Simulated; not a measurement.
**Energy of ZrNi along an even scaling of the cell**

System: ZrNi (4 atoms in the cell).
Method: Kohn-Sham DFT of a periodic cell, PBEsol, all-electron LAPW, scalar-relativistic, spin-polarised.

The 7 runs differ only in the geometry, by an even scaling of the cell at fixed fractional positions. The structure derives from an entry of the Crystallography Open Database.

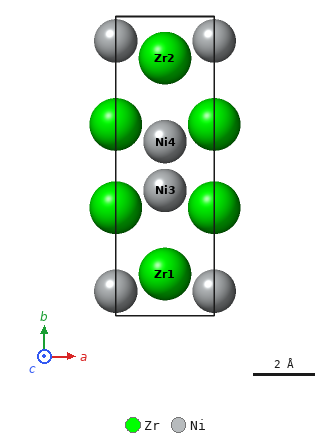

Figure 1. The structure of run 4 (spheres-only view of the cell 2 times as large as that of the calculation, set on its symmetry axes, along the c axis; atoms are numbered from 1 in the order of the input). An atom can appear more than once, as a periodic image.

**Input of run 4**
```yaml
crystal:
  lattice:
    - [1.634, -4.9685, 0.0]
    - [1.634, 4.9685, 0.0]
    - [0.0, 0.0, 4.101]
  atoms:
    - { symbol: Zr, position: [0.3609, 0.6391, 0.75] }
    - { symbol: Zr, position: [0.6391, 0.3609, 0.25] }
    - { symbol: Ni, position: [0.0817, 0.9183, 0.75], spin: 1.0 }
    - { symbol: Ni, position: [0.9183, 0.0817, 0.25], spin: 1.0 }
kpoints:
  mp_grid: { grid: [9, 9, 7] }
scf:
  occupations: { method: fermi_dirac, width: 0.05 }
hamiltonian:
  xc: pbesol
  pseudopotentials: { kind: all_electron, lapw: { basis_error: 0.001 } }
magnetization:
  spin_polarized: true
output:
  forces: true
  stress: true
  eigenvalues: true
```

Command:
```bash
dft run input.yaml --threads 4 --pin off --max-ram 12288MiB --backend cpu --events-out ev --progress --plain --runs-dir out
```

Run 6 differs from it as follows:
```diff
-    - [1.634, -4.9685, 0.0]
-    - [1.634, 4.9685, 0.0]
-    - [0.0, 0.0, 4.101]
+    - [1.6555024658, -5.0338824979, 0.0]
+    - [1.6555024658, 5.0338824979, 0.0]
+    - [0.0, 0.0, 4.1549667151]
```

**Results, with one run withheld**

| run | volume per atom (Å³) | free energy per atom, from the lowest run given (meV) | pressure (GPa) |
| --- | --- | --- | --- |
| 1 | 15.648 | 6.97 | 5.16 |
| 2 | 15.981 | 0.00 | 1.61 |
| 3 | 16.314 | 0.05 | −1.59 |
| 4 | 16.647 | 6.41 | −4.47 |
| 5 | 16.980 | 18.45 | −7.07 |
| 6 | 17.313 | ? | ? |
| 7 | 17.646 | 57.35 | −11.49 |

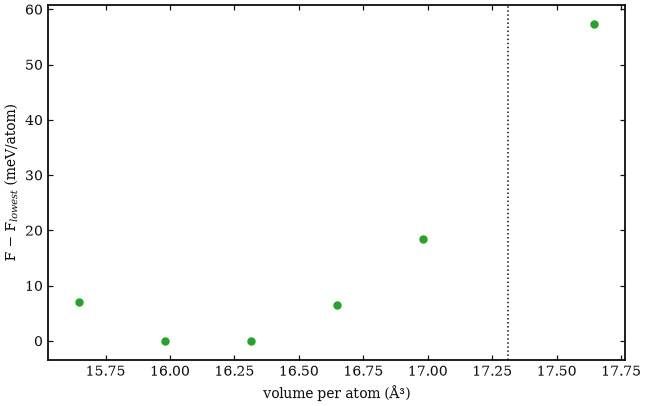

Figure 2. Free energy per atom of the runs given; the dotted line marks run 6.

Fit the runs given and predict run 6.

A cubic polynomial in V^(−2/3) (the Birch–Murnaghan form), fitted to the 6 runs given, misses them by under 0.01 meV per atom. With x = V^(−2/3) − 0.15420 Å⁻², it reads F = 3.1717 − 3377 x + 7.1585e+05 x² + 3.2737e+05 x³ (meV per atom). At run 6 it gives 35.60 meV per atom, and the run itself gives 35.60. The slope of the fit gives a pressure −dF/dV of −9.40 GPa there, and the run prints −9.40 GPa. The fit has its minimum at 16.144 Å³ per atom, where V d²F/dV² gives 155 GPa. Cell shape and fractional positions are held, so this is the stiffness under even scaling; the relaxed bulk modulus wasn't computed.

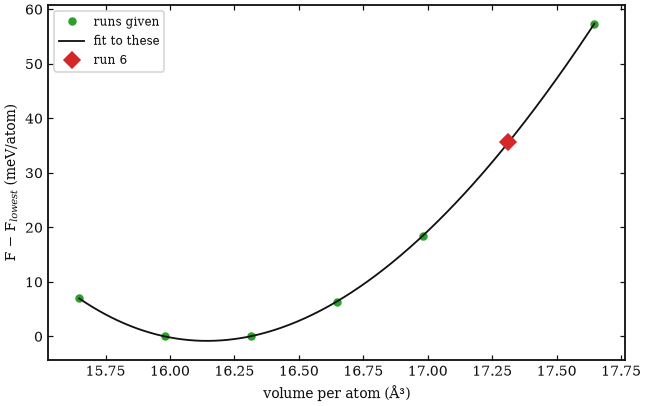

Figure 3. The fit and the withheld run.

**Output, shortened to warnings, some set-up lines, iterations and results (run 6)**
```
WARN: the starting moments were not kept: the SCF closed with an absolute magnetisation of 1.2e-5 μB, where they sum to 2 μB in size (2 sites). That is at most 0.1 of that sum. Measured as dr2_m measures the in/out step, that magnetisation stands 6.7e-12 eV from none, at or under the dr2_threshold of 1.0e-7 eV: it is no larger than a step whose dr2_m would equal this threshold. The system may …
Basis set: ecut = 267.4549191307124 eV, 667 PW (Γ), FFT grids on a1+a2, a2, a3, exchange–correlation at level 2
Symmetry: 8 space group operations
k-points: 100 of 567
Initial density: superposition of atomic densities (chi_scale 0.1, normalization cell)
[...]
SCF iter   1: F=—  HF=-278442.969546 eV  |F-HF|=—  |Δ(HF+E_count)|=         —  Δρ=4.38e-2 (↑1.96e-2 ↓4.38e-2)  dr2=4.40e0  dr2_m=3.39e-1  M=0.164 μB ∫|m|=0.285 μB  β_m=0.30  …
SCF iter   2: F=—  HF=-278442.530813 eV  |F-HF|=—  |Δ(HF+E_count)|=   4.39e-1  Δρ=2.74e-2 (↑1.51e-2 ↓2.74e-2)  dr2=1.48e0  dr2_m=1.76e-1  M=0.116 μB ∫|m|=0.268 μB  β_m=0.48  …
SCF iter   3: F=—  HF=-278442.700999 eV  |F-HF|=—  |Δ(HF+E_count)|=   1.70e-1  Δρ=2.42e-2 (↑1.34e-2 ↓2.42e-2)  dr2=2.42e0  dr2_m=3.10e-2  M=0.033 μB ∫|m|=0.136 μB  β_m=0.39  …
SCF iter   4: F=—  HF=-278441.849620 eV  |F-HF|=—  |Δ(HF+E_count)|=   8.51e-1  Δρ=3.27e-3 (↑3.13e-3 ↓3.27e-3)  dr2=5.34e-2  dr2_m=2.67e-4  M=-0.005 μB ∫|m|=0.085 μB  β_m=0.68 …
SCF iter   5: F=—  HF=-278441.882442 eV  |F-HF|=—  |Δ(HF+E_count)|=         —  Δρ=2.27e-3 (↑2.27e-3 ↓2.12e-3)  dr2=3.88e-2  dr2_m=2.85e-5  M=-0.006 μB ∫|m|=0.018 μB  β_m=0.70 …
SCF iter   6: F=—  HF=-278441.877693 eV  |F-HF|=—  |Δ(HF+E_count)|=   4.75e-3  Δρ=1.30e-3 (↑1.30e-3 ↓1.22e-3)  dr2=1.25e-2  dr2_m=7.21e-6  M=-0.003 μB ∫|m|=0.005 μB  β_m=0.77 …
SCF iter   7: F=—  HF=-278441.875776 eV  |F-HF|=—  |Δ(HF+E_count)|=   1.92e-3  Δρ=1.49e-4 (↑1.49e-4 ↓1.42e-4)  dr2=7.86e-5  dr2_m=1.15e-7  M=-0.000 μB ∫|m|=0.003 μB  β_m=0.69 …
SCF iter   8: F=—  HF=-278441.875694 eV  |F-HF|=—  |Δ(HF+E_count)|=   8.20e-5  Δρ=9.54e-5 (↑9.54e-5 ↓8.45e-5)  dr2=3.59e-5  dr2_m=1.29e-7  M=0.000 μB ∫|m|=0.003 μB  β_m=0.84  …
SCF iter   9: F=—  HF=-278441.875694 eV  |F-HF|=—  |Δ(HF+E_count)|=   1.39e-7  Δρ=1.89e-5 (↑1.70e-5 ↓1.89e-5)  dr2=1.99e-6  dr2_m=1.89e-8  M=0.000 μB ∫|m|=0.001 μB  β_m=0.92  …
SCF iter  10: F=—  HF=-278441.875694 eV  |F-HF|=—  |Δ(HF+E_count)|=   1.29e-7  Δρ=5.67e-6 (↑5.13e-6 ↓5.67e-6)  dr2=1.92e-7  dr2_m=1.87e-9  M=0.000 μB ∫|m|=0.000 μB  β_m=0.96  …
SCF iter  11: F=—  HF=-278441.875694 eV  |F-HF|=—  |Δ(HF+E_count)|=   1.32e-8  Δρ=1.26e-6 (↑1.11e-6 ↓1.26e-6)  dr2=8.33e-9  dr2_m=7.63e-11  M=0.000 μB ∫|m|=0.000 μB  β_m=0.88 …
SCF iter  12: F=-278441.875694 eV  HF=-278441.875694 eV  |F-HF|=1.92e-9  |Δ(HF+E_count)|=  9.31e-10  Δρ=5.80e-7 (↑5.80e-7 ↓5.39e-7)  dr2=1.47e-9  dr2_m=9.35e-12  M=0.000 μB …
SCF 1 converged in 12 iterations: F = -278441.875694 eV  dr2 = 1.47e-9
WARN: the starting moments were not kept: the SCF closed with an absolute magnetisation of 1.2e-5 μB, where they sum to 2 μB in size (2 sites). That is at most 0.1 of that sum. Measured as dr2_m measures the in/out step, that magnetisation stands 6.7e-12 eV from none, at or under the dr2_threshold …
SCF converged after 12 iterations
Magnetization: 0.0000 μB (48.0000 up, 48.0000 down)
Absolute magnetization: 0.0000 μB (∫|ρ↑−ρ↓|)
Spin contamination: 0.0000 ħ² per cell (⟨S²⟩ above its minimum at these occupations)
Per-site moments (μB) at R_I (Å): [(1.957558545484517e-6, 1.3249718308280414), (1.957558545484517e-6, 1.3249718308280414), (-1.3623624699476977e-6, 1.3249718308280414), (-1.3623624699476977e-6, 1.3249718308280414)]
Free energy (F): -278441.875694 eV
Harris-Foulkes:  -278441.875694 eV  (|F-HF|=1.92e-9)
Internal energy: -278441.850902 eV  (E = F + TS)
E sigma→0 (E₀):  -278441.863298 eV
Entropy (-TS):   -0.024792 eV (-6.198 meV/atom)
Fermi energy:    16.148200 eV
--- Per-component energies (eV) ---
  E_band       = -8916.823732
  E_kinetic    = 286169.547965
  E_xc         = -9498.103389
  E_electrostatic = -555113.295477  (all electrons and nuclei)
  E_smearing   = -0.024792  (= −TS)
  E_closure    = 0.000000  (closes the sum)
[...]
```

Warnings of the run: starting moments were lost or changed.

Timing: 7 timed runs behind this (PBEsol single point; inputs of 4 atoms) needed 74 to 96 s of wall time each (median 76 s), on 4 threads of Intel Xeon Platinum 8259CL (Skylake/Cascade Lake). The hosts were shared with other jobs. The program was a development build.
